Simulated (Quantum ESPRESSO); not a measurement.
# WC: fields calculation (part 1 of 2)

- system: WC (P1, 2 atoms in the cell)
- method: Kohn-Sham DFT of a periodic cell, vdW-DF-C09, PseudoDojo 0.5 SR PBE stringent, no spin polarisation (Quantum ESPRESSO 7.5)

The structure derives from an entry of the Crystallography Open Database.

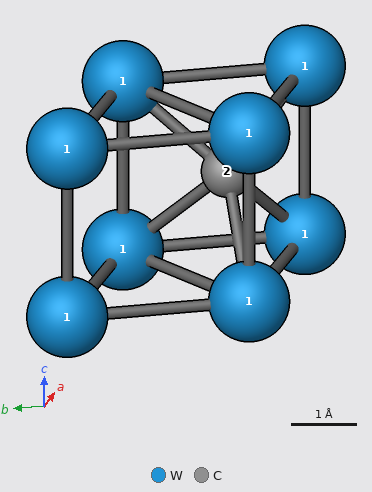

Fig. 1: The structure as given in the input (ball-and-stick view of the cell of the calculation, seen at an oblique angle; atoms are numbered from 1 in the order of the input). An atom can appear more than once, as a periodic image. Near neighbours in the periodic cell (some may lie outside the picture): W has 6 C at 2.05 to 2.31 Å and 8 W at 2.83 to 2.90 Å; C has 6 W at 2.05 to 2.31 Å.

The input:
```
&CONTROL
  calculation = 'scf'
  prefix = 'pwscf'
  outdir = './tmp'
  pseudo_dir = './pseudo'
  tprnfor = .true.
  tstress = .true.
  disk_io = 'low'
/
&SYSTEM
  ibrav = 0
  nat = 2
  ntyp = 2
  ecutwfc = 82
  nbnd = 15
  input_dft = 'vdw-df-c09'
  occupations = 'tetrahedra_opt'
/
&ELECTRONS
  conv_thr = 1d-12
  electron_maxstep = 120
  mixing_beta = 0.5
/
ATOMIC_SPECIES
W    183.8400 W.upf
C     12.0110 C.upf
CELL_PARAMETERS bohr
   5.4811533457    0.0000000000    0.0000000000
  -2.7405766728    4.7468180380    0.0000000000
   0.0000000000    0.0000000000    5.3460352066
ATOMIC_POSITIONS bohr
W      0.0506415268    0.0446187604    5.2214083804
C      2.6899351186    1.5376539031    2.7976444295
K_POINTS automatic
11 11 9 0 0 0
```

File pp_density.in:
```
&INPUTPP
  prefix = 'pwscf'
  outdir = './tmp'
  filplot = 'density.dat'
  plot_num = 0
/
&PLOT
  nfile = 1
  filepp(1) = 'density.dat'
  iflag = 3
  output_format = 6
  fileout = 'density.cube'
/
```

File pp_potential.in:
```
&INPUTPP
  prefix = 'pwscf'
  outdir = './tmp'
  filplot = 'potential.dat'
  plot_num = 11
/
&PLOT
  nfile = 1
  filepp(1) = 'potential.dat'
  iflag = 3
  output_format = 6
  fileout = 'potential.cube'
/
```

File pp_elf.in:
```
&INPUTPP
  prefix = 'pwscf'
  outdir = './tmp'
  filplot = 'elf.dat'
  plot_num = 8
/
&PLOT
  nfile = 1
  filepp(1) = 'elf.dat'
  iflag = 3
  output_format = 6
  fileout = 'elf.cube'
/
```

File pp_potential_ks.in:
```
&INPUTPP
  prefix = 'pwscf'
  outdir = './tmp'
  filplot = 'potential_ks.dat'
  plot_num = 1
/
&PLOT
  nfile = 1
  filepp(1) = 'potential_ks.dat'
  iflag = 3
  output_format = 6
  fileout = 'potential_ks.cube'
/
```

Hardware: 1 thread of Intel Xeon (Sapphire Rapids), 16 GiB of memory available, shared host.

Launched with:
```bash
OMP_NUM_THREADS=1 pw.x -in pw.in > pw.out
OMP_NUM_THREADS=1 pp.x -in pp_density.in > pp_density.out
OMP_NUM_THREADS=1 pp.x -in pp_potential.in > pp_potential.out
OMP_NUM_THREADS=1 pp.x -in pp_elf.in > pp_elf.out
OMP_NUM_THREADS=1 pp.x -in pp_potential_ks.in > pp_potential_ks.out
```

What the program printed:
```
This program is part of the open-source Quantum ESPRESSO suite
     for quantum simulation of materials; please cite
         "P. Giannozzi et al., J. Phys.:Condens. Matter 21 395502 (2009);
         "P. Giannozzi et al., J. Phys.:Condens. Matter 29 465901 (2017);
         "P. Giannozzi et al., J. Chem. Phys. 152 154105 (2020);
          URL
     in publications or presentations arising from this work. More details at

     Message from routine iosys:
     BEWARE:  force calculation with tetrahedra (not recommanded)
     Message from routine iosys:
     BEWARE: stress calculation with tetrahedra (not recommanded)

     IMPORTANT: XC functional enforced from input :
     Exchange-correlation= VDW-DF-C09
                           (   1   4  16   0   1   0   0)
     Any further DFT definition will be discarded
     Please, verify this is what you really want

     [opt_tetra]  Optimized tetrahedron method is used.

     G-vector sticks info
     --------------------
     sticks:   dense  smooth     PW     G-vecs:    dense   smooth      PW
     Sum         673     673    199                13951    13951    2327

     Using Slab Decomposition

     bravais-lattice index     =            0
     lattice parameter (alat)  =       5.4812  a.u.
     unit-cell volume          =     139.0933 (a.u.)^3
     number of atoms/cell      =            2
     number of atomic types    =            2
     number of electrons       =        18.00
     number of Kohn-Sham states=           15
     kinetic-energy cutoff     =      82.0000  Ry
     charge density cutoff     =     328.0000  Ry
     scf convergence threshold =      1.0E-12
     mixing beta               =       0.5000
     number of iterations used =            8  plain     mixing
     Exchange-correlation= VDW-DF-C09
                           (   1   4  16   0   1   0   0)

     celldm(1)=   5.481153  celldm(2)=   0.000000  celldm(3)=   0.000000
     celldm(4)=   0.000000  celldm(5)=   0.000000  celldm(6)=   0.000000

     crystal axes: (cart. coord. in units of alat)
               a(1) = (   1.000000   0.000000   0.000000 )
               a(2) = (  -0.500000   0.866025   0.000000 )
               a(3) = (   0.000000   0.000000   0.975349 )

     reciprocal axes: (cart. coord. in units 2 pi/alat)
               b(1) = (  1.000000  0.577350 -0.000000 )
               b(2) = (  0.000000  1.154701  0.000000 )
               b(3) = (  0.000000 -0.000000  1.025274 )

     PseudoPot. # 1 for W  read from file:
     W.upf
     Pseudo is Norm-conserving + core correction, Zval = 14.0
     Generated using ONCVPSP code by D. R. Hamann
     Using radial grid of 1396 points,  8 beta functions with:
                l(1) =   0
                l(2) =   0
                l(3) =   1
                l(4) =   1
                l(5) =   2
                l(6) =   2
                l(7) =   3
                l(8) =   3

     PseudoPot. # 2 for C  read from file:
     C.upf
     Pseudo is Norm-conserving + core correction, Zval =  4.0
     Generated using ONCVPSP code by D. R. Hamann
     Using radial grid of 1248 points,  4 beta functions with:
                l(1) =   0
                l(2) =   0
                l(3) =   1
                l(4) =   1

     atomic species   valence    mass     pseudopotential
     W                14.00   183.84000     W ( 1.00)
     C                 4.00    12.01100     C ( 1.00)

     No symmetry found

   Cartesian axes

     site n.     atom                  positions (alat units)
         1        W      tau(   1) = (   0.0092392   0.0081404   0.9526113  )
         2        C      tau(   2) = (   0.4907608   0.2805347   0.5104116  )

     number of k points=   545 (tetrahedron method)

     Number of k-points >= 100: set verbosity='high' to print them.

     Dense  grid:    13951 G-vectors     FFT dimensions: (  32,  32,  32)

     Initial potential from superposition of free atoms

     starting charge      17.9994, renormalised to      18.0000

     %%%%%%%%%%%%%%%%%%%%%%%%%%%%%%%%%%%%%%%%%%%%%%%%%%%%%%%%%%%%%%%%%%%%%%%%
     %                                                                      %
     % You are using vdW-DF, which was implemented by the Thonhauser group. %
     % Please cite the following two papers that made this development      %
     % possible and the two reviews that describe the various versions:     %
     %                                                                      %
     %   T. Thonhauser et al., PRL 115, 136402 (2015).                      %
     %   T. Thonhauser et al., PRB 76, 125112 (2007).                       %
     %   K. Berland et al., Rep. Prog. Phys. 78, 066501 (2015).             %
     %   D.C. Langreth et al., J. Phys.: Condens. Matter 21, 084203 (2009). %
     %                                                                      %
     % If you are calculating stress with vdW-DF, please also cite:         %
     %                                                                      %
     %   R. Sabatini et al., J. Phys.: Condens. Matter 24, 424209 (2012).   %
     %                                                                      %
     %%%%%%%%%%%%%%%%%%%%%%%%%%%%%%%%%%%%%%%%%%%%%%%%%%%%%%%%%%%%%%%%%%%%%%%%

     %%%%%%%%%%%%%%%%%%%%%%%%%%%%%%%%%%%%%%%%%%%%%%%%%%%%%%%%%%%%%%%%%%%%%%%%
     %                                                                      %
     %  vdW-DF NEWS:                                                        %
     %                                                                      %
     %  * vdW-DF3 is now available. DOI: 10.1021/acs.jctc.0c00471           %
     %    use with input_dft = 'vdW-DF3-opt1' or 'vdW-DF3-opt2'             %
     %                                                                      %
     %  * Unscreened and range-separated hybrid vdW-DF-cx functionals       %
     %    DOI: 10.1063/1.4986522 and 10.1088/1361-648X/ac2ad2               %
     %    use with input_dft = 'vdW-DF-cx0'    and 'vdW-DF-ahcx'            %
     %  * Unscreened and range-separated hybrid vdW-DF2-b86r functionals    %
     %    DOI: 10.1063/1.4986522 and DOI: 10.1103/PhysRevX.12.041003        %
     %    use with input_dft = 'vdW-DF2-br0' and 'vdW-DF2-ahbr'             %
     %                                                                      %
     %%%%%%%%%%%%%%%%%%%%%%%%%%%%%%%%%%%%%%%%%%%%%%%%%%%%%%%%%%%%%%%%%%%%%%%%

     Starting wfcs are   14 randomized atomic wfcs +    1 random wfcs

     Self-consistent Calculation

     iteration #  1     ecut=    82.00 Ry     beta= 0.50
     Davidson diagonalization with overlap
     ethr =  1.00E-02,  avg # of iterations =  5.1

     total energy              =    -163.51240541 Ry
     estimated scf accuracy    <       0.44125879 Ry

     iteration #  2     ecut=    82.00 Ry     beta= 0.50
     Davidson diagonalization with overlap
     ethr =  2.45E-03,  avg # of iterations =  2.0

     total energy              =    -163.64389082 Ry
     estimated scf accuracy    <       0.21756641 Ry

     iteration #  3     ecut=    82.00 Ry     beta= 0.50
     Davidson diagonalization with overlap
     ethr =  1.21E-03,  avg # of iterations =  1.0

     total energy              =    -163.68343821 Ry
     estimated scf accuracy    <       0.00216635 Ry

     iteration #  4     ecut=    82.00 Ry     beta= 0.50
     Davidson diagonalization with overlap
     ethr =  1.20E-05,  avg # of iterations =  4.4

     total energy              =    -163.68417033 Ry
     estimated scf accuracy    <       0.00017693 Ry

     iteration #  5     ecut=    82.00 Ry     beta= 0.50
     Davidson diagonalization with overlap
     ethr =  9.83E-07,  avg # of iterations =  2.5

     total energy              =    -163.68418939 Ry
     estimated scf accuracy    <       0.00001362 Ry

     iteration #  6     ecut=    82.00 Ry     beta= 0.50
     Davidson diagonalization with overlap
     ethr =  7.57E-08,  avg # of iterations =  2.0

     total energy              =    -163.68419110 Ry
     estimated scf accuracy    <       0.00000087 Ry

     iteration #  7     ecut=    82.00 Ry     beta= 0.50
     Davidson diagonalization with overlap
     ethr =  4.81E-09,  avg # of iterations =  2.1

     total energy              =    -163.68419132 Ry
     estimated scf accuracy    <       0.00000004 Ry

     iteration #  8     ecut=    82.00 Ry     beta= 0.50
     Davidson diagonalization with overlap
     ethr =  2.28E-10,  avg # of iterations =  3.0

     total energy              =    -163.68419134 Ry
     estimated scf accuracy    <          5.5E-10 Ry

     iteration #  9     ecut=    82.00 Ry     beta= 0.50
     Davidson diagonalization with overlap
     ethr =  3.05E-12,  avg # of iterations =  4.0

     total energy              =    -163.68419134 Ry
     estimated scf accuracy    <          1.0E-10 Ry

     iteration # 10     ecut=    82.00 Ry     beta= 0.50
     Davidson diagonalization with overlap
     ethr =  5.53E-13,  avg # of iterations =  2.0

     total energy              =    -163.68419134 Ry
     estimated scf accuracy    <          1.7E-11 Ry

     iteration # 11     ecut=    82.00 Ry     beta= 0.50
     Davidson diagonalization with overlap
     ethr =  1.00E-13,  avg # of iterations =  1.1

     End of self-consistent calculation

     Number of k-points >= 100: set verbosity='high' to print the bands.

     the Fermi energy is    20.5793 ev

!    total energy              =    -163.68419134 Ry
     estimated scf accuracy    <          7.3E-13 Ry

     The total energy is the sum of the following terms:
     one-electron contribution =     -11.62832591 Ry
     hartree contribution      =      17.51288450 Ry
     xc contribution           =     -37.42854969 Ry
     ewald contribution        =    -132.14020024 Ry

     convergence has been achieved in  11 iterations

     Forces acting on atoms (cartesian axes, Ry/au):

     atom    1 type  1   force =    -0.03756307   -0.03130472    0.07847276
     atom    2 type  2   force =     0.03756307    0.03130472   -0.07847276

     Total force =     0.130759     Total SCF correction =     0.000001

     Computing stress (Cartesian axis) and pressure

          total   stress  (Ry/bohr**3)                   (kbar)     P=       62.86
   0.00052787   0.00021263  -0.00021424           77.65       31.28      -31.52
   0.00021263   0.00016286  -0.00017054           31.28       23.96      -25.09
  -0.00021424  -0.00017054   0.00059114          -31.52      -25.09       86.96

=------------------------------------------------------------------------------=
   JOB DONE.
=------------------------------------------------------------------------------=
```

Time and hardware: the Quantum ESPRESSO run behind this (2 atoms in its input) took 8.6 min on one thread of Intel Xeon Platinum 8488C (Sapphire Rapids). The machine was shared, so the time is rough.
